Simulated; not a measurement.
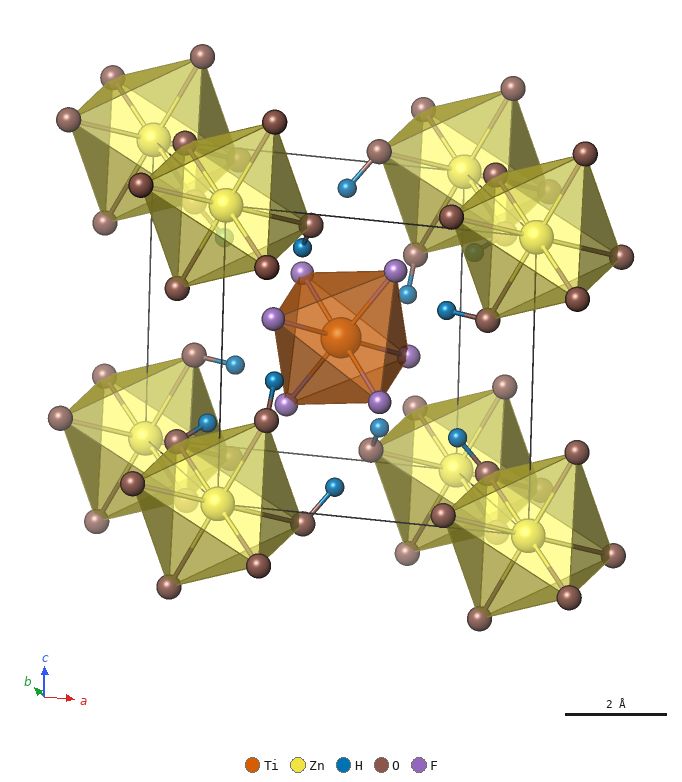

**Figure 1.** The structure (polyhedral view of the cell of the calculation, seen slightly off an axis; polyhedra are completed across the faces of the cell).

# Field-gradient calculation of TiZnH₁₂O₆F₆ (part 1 of 2)

TiZnH₁₂O₆F₆ (R-3, 26 atoms in the cell), computed with DFT, PBE, plane-wave PAW, default files, scalar-relativistic, no spin polarisation.

The structure derives from a Materials Project entry. Figures and captions count atoms from 1; the log counts them from 0 in places.

## What the program printed
```
Engine: dft, aarch64-unknown-linux-gnu
Pseudopotentials: kind: paw
Pseudopotential: Ti, paw, valence charge 12, recommended cutoff 420 eV (normal), Ti.paw
Pseudopotential: Zn, paw, valence charge 12, recommended cutoff 420 eV (normal), Zn.paw
Pseudopotential: H, paw, valence charge 1, recommended cutoff 420 eV (normal), H.paw
Pseudopotential: O, paw, valence charge 6, recommended cutoff 420 eV (normal), O.paw
Pseudopotential: F, paw, valence charge 7, recommended cutoff 420 eV (normal), F.paw
Functional definition: PBE
  parameter kappa = 0.804
  parameter beta = 0.06672455060314922
  exchange = pbe_x(kappa = kappa, mu = beta*pi^2/3)
  correlation = pbe_c(beta = beta)
Crystal: 26 atoms, lattice volume = 243.470 Å³
Basis set: ecut = 420 eV, 4787 PW (Γ), exchange–correlation on 90×90×90 points (8 copies of the dense FFT grid, shifted against one another)
Bands: 83, of which v1, the nominal top of the filled ones, is band 57 counted from 1 (56 counted from 0)
Symmetry: 6 space group operations
Space group: R-3 (ITA 148), of the structure as read, at distance tolerance 6.2e-5 Å
k-points: 14 of 64
Non-local potential: Ti, projectors of the file, l = 0: 3, l = 1: 2, l = 2: 3, l = 3: 1
Non-local potential: Zn, projectors of the file, l = 0: 2, l = 1: 2, l = 2: 3, l = 3: 1
Non-local potential: H, projectors of the file, l = 0: 2, l = 1: 1
Non-local potential: O, projectors of the file, l = 0: 2, l = 1: 2, l = 2: 1
Non-local potential: F, projectors of the file, l = 0: 2, l = 1: 2, l = 2: 1
PAW form: soft (Blöchl's): semilocal exchange-correlation on the pseudo side does not see the compensation charge
PAW one-centre angular grid: Ti, 590 points (default); XC on 64 Gauss nodes
PAW one-centre angular grid: Zn, 590 points (default); XC on 64 Gauss nodes
PAW one-centre angular grid: H, 110 points (default); XC on 64 Gauss nodes
PAW one-centre angular grid: O, 110 points (default); XC on 64 Gauss nodes
PAW one-centre angular grid: F, 110 points (default); XC on 64 Gauss nodes
Initial density: superposition of atomic densities (neutral atoms: chi_scale 0, normalization atom), corrected by the library's trained network
Initial wavefunctions: pseudopotential atomic-orbital guess
Functional: x = pbe(κ = 0.804, μ = 0.2195149727645171), c = pbe(β = 0.06672455060314922)
SCF iter   1: F=—  HF=-14275.180639 eV  |F-HF|=—  |Δ(HF+E_count)|=         —  Δρ=2.54e-3  dr2=1.67e-2  ethr=1.77e-3  ⟨swp⟩=6.0  Hψ=5056  notcnv=0  defer=19
preconditioner: auto → Resta (q_TF=auto, 2.404 Å⁻¹)  ε∞=3.2  [insulator: Δε(μ)=3.561 eV  Ē_g=16.694 eV  σ=0.020 eV  W_gap=1.00  n_scr=62 (ndim 8)  ℏωp=24.5 eV  f_vac=0.168  D(μ)=0.00/eV (n_scr^D=0)  ε∞_Penn≈3.2]
SCF iter   2: F=—  HF=-14275.170886 eV  |F-HF|=—  |Δ(HF+E_count)|=   9.75e-3  Δρ=1.27e-3  dr2=4.42e-3  ethr=1.46e-5  ⟨swp⟩=2.1  Hψ=1919  notcnv=0  defer=273
SCF iter   3: F=—  HF=-14275.168231 eV  |F-HF|=—  |Δ(HF+E_count)|=   2.66e-3  Δρ=9.24e-4  dr2=2.14e-3  ethr=3.88e-6  ⟨swp⟩=2.0  Hψ=1554  notcnv=0  defer=273
SCF iter   4: F=—  HF=-14275.167787 eV  |F-HF|=—  |Δ(HF+E_count)|=   4.43e-4  Δρ=3.21e-4  dr2=1.90e-4  ethr=1.88e-6  ⟨swp⟩=2.0  Hψ=1440  notcnv=0  defer=273
SCF iter   5: F=—  HF=-14275.167799 eV  |F-HF|=—  |Δ(HF+E_count)|=   1.20e-5  Δρ=1.25e-4  dr2=3.38e-5  ethr=1.67e-7  ⟨swp⟩=2.9  Hψ=2021  notcnv=0  defer=273
SCF iter   6: F=—  HF=-14275.167662 eV  |F-HF|=—  |Δ(HF+E_count)|=   1.37e-4  Δρ=3.89e-5  dr2=3.55e-6  ethr=2.97e-8  ⟨swp⟩=2.0  Hψ=1463  notcnv=0  defer=273
SCF iter   7: F=—  HF=-14275.167663 eV  |F-HF|=—  |Δ(HF+E_count)|=   1.56e-6  Δρ=2.65e-5  dr2=1.26e-6  ethr=3.11e-9  ⟨swp⟩=3.5  Hψ=2099  notcnv=0  defer=273
SCF iter   8: F=—  HF=-14275.167663 eV  |F-HF|=—  |Δ(HF+E_count)|=   3.59e-7  Δρ=7.46e-6  dr2=1.10e-7  ethr=1.11e-9  ⟨swp⟩=2.0  Hψ=1529  notcnv=0  defer=273
SCF iter   9: F=-14275.167663 eV  HF=-14275.167663 eV  |F-HF|=7.68e-9  |Δ(HF+E_count)|=   8.56e-8  Δρ=4.20e-6  dr2=2.63e-8  ethr=8.77e-11  ⟨swp⟩=15.8  Hψ=8989  notcnv=0
SCF 1 converged in 9 iterations: F = -14275.167663 eV  dr2 = 2.63e-8
  greatest PAW one-centre occupation: 0.999 electrons in one spin orbital (limit 2), on the Ti atom at site 0 (counted from 0), in its partial waves of l = 0
SCF converged after 9 iterations
Free energy (F): -14275.167663 eV
Harris-Foulkes:  -14275.167663 eV  (|F-HF|=7.68e-9)
Internal energy: -14275.167663 eV  (E = F + TS)
E sigma→0 (E₀):  -14275.167663 eV
Fermi energy:    1.876224 eV
--- Per-component energies (eV) ---
  E_band       = -1023.293316
  E_kinetic    = 2853.073002
  E_local      = -11125.406538  (includes V_loc(G=0)·N_el)
  E_nonlocal   = 1374.292363
  E_hartree    = 4277.366887
  E_xc         = -1255.899899
  E_vxc        = -1480.816479  (∫ρ·V_xc dr)
  E_paw        = -5042.026595  (= ΣΔE_a)
  E_vpaw       = -1199.192368  (= ΣTr[D̂ρ^β])
  E_aug_tail   = 0.012705  (compensation charges beyond the density's cutoff)
  E_ewald      = -5356.579588
  E_smearing   = -0.000000  (= −TS)
  E_closure    = -0.000000  (closes the sum)
  Σ components = -14275.167663   (vs F -14275.167663, Δ=0.00e0)
--- Forces (eV/Å), atoms counted from 1 ---
  atom   1  Ti     0.00000000     0.00000000     0.00000000
  atom   2  Zn     0.00000000    -0.00000000     0.00000000
  atom   3  H     -0.07316893     0.06719535     0.12648088
  atom   4  H     -0.04014110    -0.03239683    -0.04373106
  atom   5  H     -0.02160841    -0.09696383     0.12648088
  atom   6  H     -0.04812703     0.01856480     0.04373106
  atom   7  H      0.00798593    -0.05096163     0.04373106
  atom   8  H      0.09477735     0.02976848     0.12648088
  atom   9  H     -0.09477735    -0.02976848    -0.12648088
  atom  10  H     -0.00798593     0.05096163    -0.04373106
  atom  11  H      0.04812703    -0.01856480    -0.04373106
  atom  12  H      0.02160841     0.09696383    -0.12648088
  atom  13  H      0.04014110     0.03239683     0.04373106
  atom  14  H      0.07316893    -0.06719535    -0.12648088
  atom  15  O      0.05632888     0.12718216     0.08937225
  atom  16  O      0.13830742     0.01480884    -0.08937225
  atom  17  O     -0.08197854     0.11237332    -0.08937225
  atom  18  O      0.08197854    -0.11237332     0.08937225
  atom  19  O     -0.13830742    -0.01480884     0.08937225
  atom  20  O     -0.05632888    -0.12718216    -0.08937225
  atom  21  F     -0.18586749    -0.11719624    -0.09316716
  atom  22  F     -0.00856118     0.21956409    -0.09316716
  atom  23  F     -0.19442867     0.10236785     0.09316716
  atom  24  F      0.19442867    -0.10236785    -0.09316716
  atom  25  F      0.00856118    -0.21956409     0.09316716
  atom  26  F      0.18586749     0.11719624     0.09316716
  max |Σ_I F_I| component: 9.71e-17 eV/Å
--- Stress (GPa, compression-positive) ---
        0.672147      -0.000000       0.000000
        0.000000       0.672147      -0.000000
        0.000000      -0.000000      -0.047980
  P = ⅓ Tr σ = 0.4321 GPa (4.321 kbar)
--- PAW observables at the nuclei: V_zz in 10²¹ V/m², potentials from the cell's mean, atoms counted from 1 ---
  atom   1  Ti V_zz =    +0.508753   η = 0.0000   by run symmetry: allowed   C_q = +3.0385 MHz
            electrostatic potential = -2518.219646 V   contact ρ = 56793.243831 e/Å³
  atom   2  Zn V_zz =    -0.843882   η = 0.0000   by run symmetry: allowed   C_q = -2.4894 MHz
            electrostatic potential = -3937.656001 V   contact ρ = 166577.020564 e/Å³
  atom   3  H  V_zz =    +3.639027   η = 0.1171   by run symmetry: allowed   C_q = +0.2515 MHz
            electrostatic potential = -34.178929 V   contact ρ = 2.899588 e/Å³
  atom   4  H  V_zz =    +3.776293   η = 0.1088   by run symmetry: allowed   C_q = +0.2609 MHz
            electrostatic potential = -34.210318 V   contact ρ = 2.925087 e/Å³
  atom   5  H  V_zz =    +3.639027   η = 0.1171   by run symmetry: allowed   C_q = +0.2515 MHz
            electrostatic potential = -34.178929 V   contact ρ = 2.899588 e/Å³
  atom   6  H  V_zz =    +3.776293   η = 0.1088   by run symmetry: allowed   C_q = +0.2609 MHz
            electrostatic potential = -34.210318 V   contact ρ = 2.925087 e/Å³
  atom   7  H  V_zz =    +3.776293   η = 0.1088   by run symmetry: allowed   C_q = +0.2609 MHz
            electrostatic potential = -34.210318 V   contact ρ = 2.925087 e/Å³
  atom   8  H  V_zz =    +3.639027   η = 0.1171   by run symmetry: allowed   C_q = +0.2515 MHz
            electrostatic potential = -34.178929 V   contact ρ = 2.899588 e/Å³
  atom   9  H  V_zz =    +3.639027   η = 0.1171   by run symmetry: allowed   C_q = +0.2515 MHz
            electrostatic potential = -34.178929 V   contact ρ = 2.899588 e/Å³
  atom  10  H  V_zz =    +3.776293   η = 0.1088   by run symmetry: allowed   C_q = +0.2609 MHz
            electrostatic potential = -34.210318 V   contact ρ = 2.925087 e/Å³
  atom  11  H  V_zz =    +3.776293   η = 0.1088   by run symmetry: allowed   C_q = +0.2609 MHz
            electrostatic potential = -34.210318 V   contact ρ = 2.925087 e/Å³
  atom  12  H  V_zz =    +3.639027   η = 0.1171   by run symmetry: allowed   C_q = +0.2515 MHz
            electrostatic potential = -34.178929 V   contact ρ = 2.899588 e/Å³
  atom  13  H  V_zz =    +3.776293   η = 0.1088   by run symmetry: allowed   C_q = +0.2609 MHz
            electrostatic potential = -34.210318 V   contact ρ = 2.925087 e/Å³
  atom  14  H  V_zz =    +3.639027   η = 0.1171   by run symmetry: allowed   C_q = +0.2515 MHz
            electrostatic potential = -34.178929 V   contact ρ = 2.899588 e/Å³
  atom  15  O  V_zz =   -14.745216   η = 0.6746   by run symmetry: allowed   C_q = +9.1202 MHz
            electrostatic potential = -615.756871 V   contact ρ = 2154.283174 e/Å³
  atom  16  O  V_zz =   -14.745216   η = 0.6746   by run symmetry: allowed   C_q = +9.1202 MHz
            electrostatic potential = -615.756871 V   contact ρ = 2154.283174 e/Å³
  atom  17  O  V_zz =   -14.745216   η = 0.6746   by run symmetry: allowed   C_q = +9.1202 MHz
            electrostatic potential = -615.756871 V   contact ρ = 2154.283174 e/Å³
  atom  18  O  V_zz =   -14.745216   η = 0.6746   by run symmetry: allowed   C_q = +9.1202 MHz
            electrostatic potential = -615.756871 V   contact ρ = 2154.283174 e/Å³
  atom  19  O  V_zz =   -14.745216   η = 0.6746   by run symmetry: allowed   C_q = +9.1202 MHz
            electrostatic potential = -615.756871 V   contact ρ = 2154.283174 e/Å³
  atom  20  O  V_zz =   -14.745216   η = 0.6746   by run symmetry: allowed   C_q = +9.1202 MHz
            electrostatic potential = -615.756871 V   contact ρ = 2154.283174 e/Å³
  atom  21  F  V_zz =    +3.534584   η = 0.2185   by run symmetry: allowed
            electrostatic potential = -732.987588 V   contact ρ = 3128.127079 e/Å³
  atom  22  F  V_zz =    +3.534584   η = 0.2185   by run symmetry: allowed
            electrostatic potential = -732.987588 V   contact ρ = 3128.127079 e/Å³
  atom  23  F  V_zz =    +3.534584   η = 0.2185   by run symmetry: allowed
            electrostatic potential = -732.987588 V   contact ρ = 3128.127079 e/Å³
  atom  24  F  V_zz =    +3.534584   η = 0.2185   by run symmetry: allowed
            electrostatic potential = -732.987588 V   contact ρ = 3128.127079 e/Å³
  atom  25  F  V_zz =    +3.534584   η = 0.2185   by run symmetry: allowed
            electrostatic potential = -732.987588 V   contact ρ = 3128.127079 e/Å³
  atom  26  F  V_zz =    +3.534584   η = 0.2185   by run symmetry: allowed
            electrostatic potential = -732.987588 V   contact ρ = 3128.127079 e/Å³
--- Band table (eV; the first three rows and the last of 14) ---
  k-point 0: bands = ["-56.5228", "-32.8324", "-32.8324", "-32.8313", "-21.2546", "-20.9290", "-20.9290", "-20.6403", "-20.6403", "-20.6329", "-18.6325", "-18.3793", "-18.3694", "-18.3694", "-18.3690", "-18.3690", "-6.5713", "-6.5713", "-6.5528", "-6.3946", "-6.3946", "-6.2930", "-4.7841", "-4.3923", "-4.3923", "-3.6687", "-3.6687", "-3.6460", "-3.6460", "-3.4867", "-3.3987", "-3.3987", "-3.2420", "-3.1244", "-2.9208", "-2.8791", "-2.8791", "-2.6782", "-2.6126", "-2.6126", "-1.9335", "-1.9335", "-1.9038", "-1.7980", "-1.7473", "-1.7473", "-1.5163", "-1.5163", "-1.5045", "-1.2885", "-1.2885", "-0.9149", "-0.8980", "-0.3427", "-0.3427", "-0.0711", "-0.0711", "3.6695", "3.6695", "3.6725", "5.4178", "6.2334", "6.2334", "9.2205", "9.4340", "9.4340", "9.5757", "9.7290", "9.7290", "10.5045", "11.2919", "11.2919", "11.8239", "11.8239", "12.2641", "12.6900", "12.7771", "12.8222", "12.8222", "12.8931", "12.8931", "13.4212", "14.1542"]
  k-point 1: bands = ["-56.5228", "-32.8325", "-32.8324", "-32.8313", "-21.2454", "-20.9318", "-20.9287", "-20.6510", "-20.6399", "-20.6312", "-18.6249", "-18.4157", "-18.3804", "-18.3677", "-18.3660", "-18.3327", "-6.5785", "-6.5659", "-6.5304", "-6.4129", "-6.3846", "-6.3048", "-4.8053", "-4.3538", "-4.3392", "-3.8715", "-3.7976", "-3.6549", "-3.5947", "-3.5292", "-3.3686", "-3.1634", "-3.1068", "-2.9771", "-2.9282", "-2.9182", "-2.8769", "-2.6967", "-2.6487", "-2.6066", "-2.0457", "-1.9960", "-1.9291", "-1.8708", "-1.8087", "-1.7479", "-1.5316", "-1.4898", "-1.4658", "-1.2380", "-1.2276", "-0.9784", "-0.8471", "-0.4781", "-0.3522", "-0.0626", "0.0159", "3.6603", "3.6696", "3.6787", "5.8242", "6.2271", "6.2296", "8.2568", "9.2331", "9.3499", "9.7314", "10.0714", "10.2623", "10.6775", "10.9420", "11.2147", "11.6426", "11.9077", "12.0510", "12.3839", "12.5082", "12.7890", "12.8675", "13.1888", "13.3427", "13.5324", "13.8945"]
  k-point 2: bands = ["-56.5228", "-32.8325", "-32.8324", "-32.8313", "-21.2358", "-20.9346", "-20.9284", "-20.6633", "-20.6400", "-20.6279", "-18.6163", "-18.4377", "-18.3839", "-18.3655", "-18.3646", "-18.3183", "-6.5810", "-6.5658", "-6.5022", "-6.4295", "-6.3918", "-6.3063", "-4.8232", "-4.2906", "-4.2828", "-4.0439", "-3.8685", "-3.6505", "-3.6360", "-3.5053", "-3.2789", "-3.0392", "-2.9992", "-2.9393", "-2.9247", "-2.9143", "-2.7584", "-2.7207", "-2.6892", "-2.6202", "-2.1839", "-2.1369", "-2.0156", "-1.8833", "-1.7814", "-1.7338", "-1.5646", "-1.4830", "-1.4433", "-1.1910", "-1.1552", "-1.0329", "-0.8056", "-0.5959", "-0.3613", "-0.0546", "0.0735", "3.6497", "3.6677", "3.6872", "6.1979", "6.2246", "6.6489", "7.2024", "9.2046", "9.2763", "9.9685", "10.2286", "10.3759", "10.8028", "10.8522", "11.0815", "11.4426", "11.6461", "12.1862", "12.2892", "12.5534", "12.5949", "12.7515", "13.0692", "13.7638", "13.8212", "13.9436"]
  k-point 13: bands = ["-56.5228", "-32.8325", "-32.8325", "-32.8313", "-21.2098", "-20.9428", "-20.9428", "-20.6531", "-20.6531", "-20.6269", "-18.5782", "-18.4704", "-18.4221", "-18.4221", "-18.2999", "-18.2999", "-6.5408", "-6.5408", "-6.4715", "-6.4361", "-6.3486", "-6.3486", "-4.8373", "-4.3517", "-4.3517", "-3.8549", "-3.7475", "-3.7475", "-3.6051", "-3.6051", "-3.3999", "-2.9674", "-2.9326", "-2.9326", "-2.9312", "-2.9312", "-2.7870", "-2.7870", "-2.7492", "-2.6183", "-2.1077", "-2.1077", "-2.0336", "-1.8629", "-1.8604", "-1.8604", "-1.4952", "-1.4952", "-1.3856", "-1.1157", "-1.1157", "-1.0699", "-0.7540", "-0.7540", "-0.5702", "0.1486", "0.1486", "3.6330", "3.6948", "3.6948", "6.1534", "6.1534", "7.7328", "8.7311", "8.7311", "8.8055", "8.8055", "8.9142", "9.5763", "9.9275", "10.8859", "11.4579", "11.4579", "11.8749", "11.8749", "12.0562", "12.6435", "13.4090", "13.4090", "13.9623", "13.9623", "14.1346", "14.6766"]
--- Löwdin populations: 26 sites ---
  site symbol       q [e]
     0     Ti     10.4218
     1     Zn     10.4962
     2      H      0.5913
     3      H      0.5906
     4      H      0.5913
     5      H      0.5906
     6      H      0.5906
     7      H      0.5913
     8      H      0.5913
     9      H      0.5906
    10      H      0.5906
    11      H      0.5913
    12      H      0.5906
    13      H      0.5913
    14      O      6.7254
    15      O      6.7254
    16      O      6.7254
    17      O      6.7254
    18      O      6.7254
    19      O      6.7254
    20      F      7.4781
    21      F      7.4781
    22      F      7.4781
    23      F      7.4781
    24      F      7.4781
    25      F      7.4781
  spilling = 0.006752 (of n_electrons = 114.000000)
```

Time and hardware: a run of the calculation behind this (26 atoms in its input) needed 27 s on one thread of Arm Neoverse V2. Launch command: `dft run input.yaml --threads 1 --pin off --max-ram 2560MiB --backend cpu --events-out ev --progress --plain --runs-dir out`. The host was shared, and the program was a development build.
